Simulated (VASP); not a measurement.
```
CELL_PARAMETERS angstrom
3.34353 0.00000 0.00000
-1.67177 2.89559 0.00000
0.00000 0.00000 23.67024
ATOMIC_POSITIONS crystal
S 0.66667 0.33333 0.19011
S 0.33333 0.66667 0.32045
S 0.33333 0.66667 0.47000
S 0.00000 0.00000 0.60034
Ta 0.00000 0.00000 0.25528
Ta 0.66667 0.33333 0.53517
```

The calculation used VASP 6.6.1, Kohn-Sham DFT of a periodic cell, PBE with D3(BJ), VASP PAW PBE potentials, recommended.

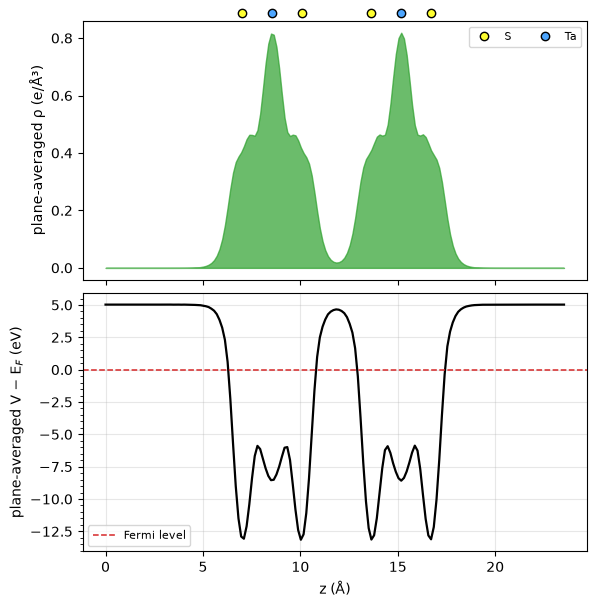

TaS2 (slab). Plane average of the electrostatic potential (local pseudopotential plus Hartree) felt by an electron and of the valence pseudo-density across the slab. Circles mark the heights of the atoms.

Core electrons are frozen (PAW), and the valence fields are smoothed inside the atomic spheres.

How far above the Fermi level of the calculation is the vacuum level?

Answer. 5.0 eV.

How thick is the slab, and how wide the vacuum?

Answer. The outermost nuclei are 9.7 Å apart, in 6 atomic planes; the empty part of the cell is 14.0 Å wide.

Run time: the PBE+D3(BJ) single point behind this (6 atoms in its input) needed 5.2 min of wall time on one MPI rank of Intel Xeon Platinum 8488C (Sapphire Rapids). Command: `mpirun -np 1 vasp_std > vasp.out`. The host was shared with other jobs, which can slow a run.
